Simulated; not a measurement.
**Geometry relaxation, with input and output: K$_{12}$AlH$_{6}$C$_{2}$Cl$_{13}$ (part 4 of 4)**

The same run, continued: K$_{12}$AlH$_{6}$C$_{2}$Cl$_{13}$ (slab, 34 atoms in the cell); DFT PBE+D3(BJ), scalar-relativistic, plane waves, PAW, no spin polarisation; cutoff 420 eV, 2×2×1 k-mesh, Gaussian smearing of 0.05 eV. The structure derives from an entry of the Crystallography Open Database. The input holds or restrains some coordinates. Forces given for the steps count only the free coordinates. It belongs to a series of runs on one base structure; here: 1 AlMe2Cl a cell, upright, over a hollow Cl-Cl site.

### Trajectory as extended XYZ, continued
```
34
Lattice="8.8578 0.0000 0.0000 0.0000 8.8578 0.0000 0.0000 0.0000 29.1537" Properties=species:S:1:pos:R:3:forces:R:3 step=13 energy=-33674.74523
K     2.2145    2.2145    8.0000   -0.0039  -0.0028   0.0477
K     2.2145    6.6434    8.0000   -0.0042  -0.0013   0.0500
K     6.6434    2.2145    8.0000   -0.0006  -0.0029   0.0313
K     6.6434    6.6434    8.0000   -0.0006  -0.0013   0.0673
Cl    4.4289    4.4289    8.0000   -0.0018   0.0019  -0.0529
Cl    4.4289    0.0000    8.0000   -0.0020  -0.0059  -0.0423
Cl    0.0000    4.4289    8.0000   -0.0028   0.0014  -0.0356
Cl    0.0000    0.0000    8.0000   -0.0026  -0.0055  -0.0447
K     4.4123    4.4166   11.1288   -0.0008   0.0050   0.0005
K     4.4115   -0.0202   11.1429   -0.0009  -0.0051   0.0047
K    -0.0197    4.4156   11.1505    0.0014   0.0052  -0.0033
K    -0.0189   -0.0194   11.1396    0.0016  -0.0056   0.0005
Cl    6.6251    6.6289   11.1540    0.0049  -0.0031  -0.0024
Cl    6.6243    2.1969   11.1055    0.0044   0.0024   0.0000
Cl    2.1962    6.6286   11.1295   -0.0044  -0.0031  -0.0030
Cl    2.1973    2.1973   11.1250   -0.0041   0.0026  -0.0009
K     6.6091    6.6073   14.3165   -0.0040   0.0042  -0.0049
K     6.6206    2.1625   14.1966   -0.0014  -0.0034  -0.0031
K     2.1771    6.6156   14.2543    0.0045   0.0038  -0.0069
K     2.1833    2.1823   14.2327    0.0038  -0.0047  -0.0041
Cl   -0.0250   -0.0326   14.2918   -0.0008   0.0020   0.0047
Cl   -0.0299    4.3902   14.3115   -0.0002  -0.0026   0.0047
Cl    4.3880   -0.0315   14.2987    0.0024   0.0011   0.0017
Cl    4.3800    4.4082   14.2572    0.0004  -0.0070   0.0108
Al    5.4226    3.4673   19.0242    0.0132  -0.0722   0.0061
C     5.7887    2.6041   17.3130    0.1042  -0.0857  -0.0009
H     6.8884    2.5498   17.1777   -0.2051   0.0286  -0.0033
H     5.3841    1.5803   17.2292    0.0582   0.1606   0.0245
H     5.3690    3.2299   16.5073    0.0413  -0.0454   0.0255
C     5.0157    2.6008   20.7275    0.0138   0.0566   0.0320
H     5.9505    2.4280   21.2898   -0.0791   0.0136  -0.0442
H     4.3674    3.2205   21.3658    0.0515  -0.0478  -0.0486
H     4.5386    1.6202   20.5858    0.0162   0.0248   0.0005
Cl    5.5692    5.5953   19.0183   -0.0054  -0.0124  -0.0106
34
Lattice="8.8578 0.0000 0.0000 0.0000 8.8578 0.0000 0.0000 0.0000 29.1537" Properties=species:S:1:pos:R:3:forces:R:3 step=25 energy=-33674.84316
K     2.2145    2.2145    8.0000   -0.0038  -0.0039   0.0483
K     2.2145    6.6434    8.0000   -0.0013  -0.0086   0.0422
K     6.6434    2.2145    8.0000    0.0002  -0.0043   0.0111
K     6.6434    6.6434    8.0000   -0.0028  -0.0084   0.0800
Cl    4.4289    4.4289    8.0000   -0.0002   0.0012  -0.0395
Cl    4.4289    0.0000    8.0000   -0.0010  -0.0136  -0.0428
Cl    0.0000    4.4289    8.0000   -0.0037   0.0037  -0.0343
Cl    0.0000    0.0000    8.0000   -0.0028  -0.0162  -0.0445
K     4.4192    4.3872   11.1441   -0.0045  -0.0055   0.0001
K     4.4158   -0.0578   11.1401   -0.0019   0.0063  -0.0048
K    -0.0204    4.3959   11.1515    0.0055  -0.0057   0.0005
K    -0.0163   -0.0658   11.1375    0.0029   0.0051  -0.0045
Cl    6.6250    6.5936   11.1786    0.0001   0.0013  -0.0065
Cl    6.6337    2.1674   11.0825   -0.0002  -0.0023   0.0027
Cl    2.2028    6.5922   11.1246   -0.0003  -0.0008   0.0025
Cl    2.1945    2.1674   11.1209    0.0001   0.0013   0.0060
K     6.6002    6.5542   14.3965    0.0010  -0.0022  -0.0116
K     6.6471    2.0740   14.1371   -0.0003   0.0018  -0.0016
K     2.1971    6.5635   14.2433    0.0001  -0.0083   0.0003
K     2.1782    2.1105   14.2251    0.0009   0.0099  -0.0038
Cl   -0.0136   -0.1042   14.2846    0.0070   0.0043   0.0012
Cl   -0.0237    4.3382   14.3230    0.0142  -0.0066  -0.0014
Cl    4.3947   -0.0760   14.2812   -0.0049   0.0064   0.0009
Cl    4.3799    4.3188   14.2991   -0.0121  -0.0032   0.0027
Al    5.8081    4.3848   18.4835    0.0447  -0.0233  -0.0101
C     6.3908    3.0510   17.1908   -0.0638   0.0271   0.0333
H     7.2907    3.3906   16.6542   -0.0224  -0.0178   0.0206
H     6.5602    2.0531   17.6202   -0.0057   0.0648  -0.0245
H     5.5653    2.9922   16.4584    0.0529  -0.0123   0.0504
C     5.1372    4.0400   20.2892   -0.0040   0.0172  -0.0767
H     5.9659    4.0550   21.0147    0.0035   0.0129  -0.0151
H     4.3999    4.7822   20.6236    0.0101  -0.0057  -0.0108
H     4.6823    3.0396   20.3460    0.0019   0.0350   0.0021
Cl    5.9197    6.4223   17.8267   -0.0093  -0.0495   0.0277
34
Lattice="8.8578 0.0000 0.0000 0.0000 8.8578 0.0000 0.0000 0.0000 29.1537" Properties=species:S:1:pos:R:3:forces:R:3 step=38 energy=-33675.11234
K     2.2145    2.2145    8.0000    0.0140   0.0153   0.0695
K     2.2145    6.6434    8.0000    0.0127  -0.0068   0.0736
K     6.6434    2.2145    8.0000   -0.0055   0.0119   0.0540
K     6.6434    6.6434    8.0000   -0.0041  -0.0039   0.0589
Cl    4.4289    4.4289    8.0000    0.0019   0.0066   0.0147
Cl    4.4289    0.0000    8.0000   -0.0022   0.0024  -0.0534
Cl    0.0000    4.4289    8.0000    0.0070   0.0039  -0.0524
Cl    0.0000    0.0000    8.0000    0.0099   0.0036  -0.0343
K     4.4631    4.4665   11.2118    0.0009  -0.0013  -0.0551
K     4.4511    0.0272   11.1353    0.0007   0.0028   0.0043
K     0.0320    4.4590   11.1368    0.0016   0.0021   0.0041
K     0.0416    0.0308   11.1435    0.0018   0.0005   0.0084
Cl    6.6611    6.6621   11.1351   -0.0063  -0.0053   0.0033
Cl    6.6566    2.2579   11.1297   -0.0049   0.0084   0.0036
Cl    2.2609    6.6530   11.1627    0.0092  -0.0044   0.0038
Cl    2.2655    2.2682   11.1534    0.0079   0.0074   0.0026
K     6.7420    6.7502   14.2831    0.0225   0.0254   0.0177
K     6.7238    2.2285   14.2475    0.0140  -0.0078   0.0359
K     2.2640    6.7262   14.3391   -0.0152   0.0170   0.0260
K     2.2710    2.2788   14.3179   -0.0142  -0.0124   0.0248
Cl    0.0947    0.0788   14.2439    0.0071   0.0043  -0.0227
Cl    0.0787    4.4796   14.2364    0.0097   0.0045  -0.0325
Cl    4.4662    0.0869   14.2329   -0.0015   0.0028  -0.0264
Cl    4.5158    4.5339   14.8414    0.0537   0.0291   0.2598
Al    5.6326    4.8464   17.7405   -0.0337  -0.3249  -0.1991
C     6.7598    3.2846   17.3401   -0.1242  -0.1870   0.2280
H     7.5042    3.5287   16.5696    0.0343  -0.0209   0.0130
H     7.3090    2.9438   18.2451   -0.1742   0.1230  -0.2890
H     6.1274    2.4328   17.0131    0.1980   0.1985   0.1058
C     4.2680    4.9049   19.1397   -0.0185  -0.0185  -0.0541
H     4.8045    5.0993   20.0861   -0.0137  -0.0095  -0.0737
H     3.5406    5.7184   19.0221   -0.0209  -0.0190  -0.0324
H     3.7268    3.9587   19.2688   -0.0398  -0.0046  -0.0295
Cl    6.4964    6.7796   17.3871    0.0752   0.1564  -0.0525
34
Lattice="8.8578 0.0000 0.0000 0.0000 8.8578 0.0000 0.0000 0.0000 29.1537" Properties=species:S:1:pos:R:3:forces:R:3 step=50 energy=-33675.71847
K     2.2145    2.2145    8.0000    0.0091   0.0088   0.0796
K     2.2145    6.6434    8.0000    0.0115   0.0032   0.0813
K     6.6434    2.2145    8.0000    0.0193   0.0051   0.0682
K     6.6434    6.6434    8.0000    0.0178   0.0061   0.0711
Cl    4.4289    4.4289    8.0000    0.0082   0.0083  -0.0423
Cl    4.4289    0.0000    8.0000    0.0042   0.0026  -0.0649
Cl    0.0000    4.4289    8.0000    0.0187   0.0101  -0.0525
Cl    0.0000    0.0000    8.0000    0.0206   0.0004  -0.0483
K     4.5246    4.4752   11.1198    0.0217  -0.0239   0.0042
K     4.5197    0.0378   11.1315    0.0101   0.0223   0.0002
K     0.1139    4.4801   11.1499   -0.0217  -0.0059   0.0004
K     0.1224    0.0328   11.1338   -0.0149   0.0061  -0.0078
Cl    6.7329    6.6731   11.1455   -0.0106  -0.0034   0.0183
Cl    6.7417    2.2689   11.1348   -0.0056   0.0060  -0.0059
Cl    2.3353    6.6672   11.1756    0.0122  -0.0039   0.0047
Cl    2.3257    2.2769   11.1602    0.0067   0.0051  -0.0138
K     6.9017    6.8279   14.3401    0.0220  -0.0056  -0.0460
K     6.9277    2.2007   14.2684   -0.0248   0.0268  -0.0120
K     2.4051    6.7824   14.4035    0.0051  -0.0084   0.0017
K     2.3362    2.2624   14.3537    0.0273   0.0217   0.0018
Cl    0.2536    0.0896   14.2281   -0.0323  -0.0522   0.0075
Cl    0.2207    4.5137   14.2365   -0.0140   0.0318   0.0064
Cl    4.5883    0.1540   14.1855    0.0106  -0.0244   0.0029
Cl    4.6500    4.4492   14.5364    0.0333   0.0216   0.0275
Al    5.0316    4.4830   16.8917   -0.0855  -0.0350  -0.0527
C     6.4838    3.1860   17.2132   -0.0277   0.0277   0.0021
H     7.4229    3.4444   16.6989   -0.0140  -0.0019   0.0035
H     6.7194    3.2097   18.2889   -0.0045  -0.0068  -0.0031
H     6.2106    2.1415   16.9903    0.0015   0.0208   0.0034
C     3.2408    4.2553   17.6818    0.0525   0.0204   0.0148
H     3.3332    4.3771   18.7747   -0.0347  -0.0315  -0.0569
H     2.5114    5.0104   17.3507    0.0023  -0.0354  -0.0208
H     2.7927    3.2626   17.5151    0.0226   0.0233  -0.0017
Cl    5.7360    6.5492   17.1476   -0.0465  -0.0396   0.0298
34
Lattice="8.8578 0.0000 0.0000 0.0000 8.8578 0.0000 0.0000 0.0000 29.1537" Properties=species:S:1:pos:R:3:forces:R:3 step=62 energy=-33675.86308
K     2.2145    2.2145    8.0000   -0.0192  -0.0035   0.0487
K     2.2145    6.6434    8.0000   -0.0041   0.0034   0.0852
K     6.6434    2.2145    8.0000    0.0177  -0.0032   0.0505
K     6.6434    6.6434    8.0000    0.0024   0.0031   0.0845
Cl    4.4289    4.4289    8.0000   -0.0008   0.0028  -0.0929
Cl    4.4289    0.0000    8.0000   -0.0005  -0.0024  -0.0756
Cl    0.0000    4.4289    8.0000   -0.0006   0.0175  -0.0514
Cl    0.0000    0.0000    8.0000   -0.0008  -0.0170  -0.0520
K     4.4228    4.4172   11.0701    0.0012   0.0003   0.0003
K     4.4239    0.0126   11.1216   -0.0008   0.0012   0.0011
K    -0.0056    4.4633   11.1535   -0.0008  -0.0002  -0.0001
K    -0.0065   -0.0342   11.1334    0.0006   0.0004  -0.0006
Cl    6.6047    6.6303   11.1743   -0.0001   0.0004   0.0007
Cl    6.6531    2.2294   11.1162    0.0005  -0.0006   0.0006
Cl    2.2414    6.6309   11.1755    0.0000  -0.0006   0.0007
Cl    2.1932    2.2289   11.1142   -0.0006   0.0001   0.0000
K     6.6030    6.7249   14.4190    0.0019  -0.0007  -0.0024
K     6.7524    2.1463   14.2430   -0.0024   0.0021  -0.0013
K     2.2304    6.7240   14.4200    0.0018   0.0007  -0.0022
K     2.0837    2.1459   14.2361   -0.0005   0.0021   0.0010
Cl   -0.0105   -0.0522   14.2507   -0.0011   0.0006   0.0009
Cl   -0.0136    4.4854   14.2518   -0.0013  -0.0015   0.0004
Cl    4.4168    0.1213   14.1677    0.0014  -0.0016   0.0000
Cl    4.4162    4.2732   14.2560    0.0001   0.0037  -0.0080
Al    4.4024    4.2096   16.5973    0.0065  -0.0008   0.0079
C     6.0988    3.3648   17.1346   -0.0028   0.0008   0.0069
H     6.9922    3.7620   16.6275   -0.0022  -0.0054   0.0028
H     6.2552    3.5461   18.2096   -0.0015  -0.0011  -0.0104
H     6.0790    2.2685   17.0186    0.0009   0.0127  -0.0009
C     2.6776    3.4120   17.1167    0.0330   0.0126   0.0208
H     2.5006    3.6247   18.1824    0.0066  -0.0035   0.0000
H     1.8034    3.8104   16.5805   -0.0266   0.0043  -0.0173
H     2.6801    2.3137   17.0295   -0.0059  -0.0137  -0.0015
Cl    4.4278    6.3878   16.9289   -0.0020  -0.0130   0.0035
```

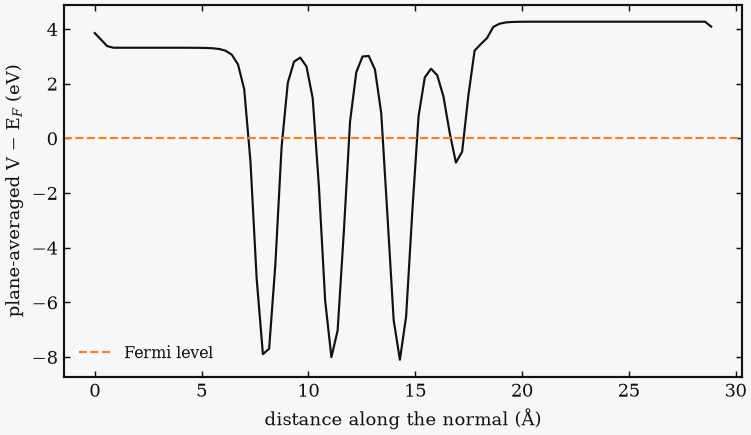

Fig. 1: Plane average of the electrostatic potential energy of an electron across the cell, from the Fermi level. The vacuum level lies 4.27 eV above the Fermi level on the upper side and 3.32 eV on the lower.

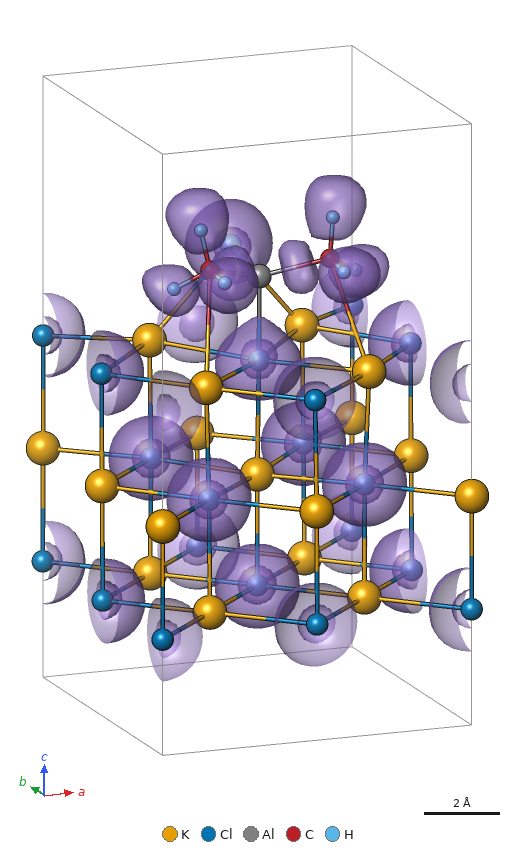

Fig. 2: Isosurface of the ELF at 0.8 (purple), seen slightly off an axis. Core shells and regions of very low density are left out. Sticks mark near contacts. Profiles from the grid: C–H (1.10 Å): the ELF climbs to about 1 towards the hydrogen, as it does in any bond to H; a covalent bond by its length. Al–C (1.97 Å): the ELF peaks at about 1 between the atoms (a polar covalent bond). In a PAW calculation such maps are meaningful between the atoms, not at the nuclei.

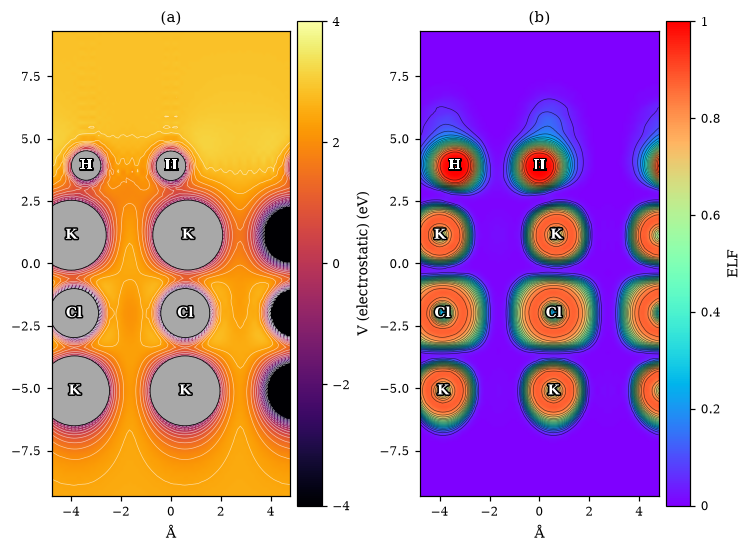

Fig. 3: (a) electrostatic potential (local pseudopotential plus Hartree) felt by an electron; (b) electron localisation function on the (010) plane of the calculation cell, a cut from vacuum to vacuum. Grey discs, where drawn, cover atomic cores. The strong features right at K lie inside the PAW spheres (semicore, d or f shells) and say nothing about bonding.

The PBE+D3(BJ) relaxation behind this (34 atoms in its input) took 27 min (wall time) on 4 threads of Arm Neoverse V2, with a peak memory of 5.8 GiB. Command: `dft run input.yaml --threads 4 --pin off --max-ram 10240MiB --backend cpu --events-out ev --progress --plain --runs-dir out`. The host was shared, so the time is rough. The program was a development build.
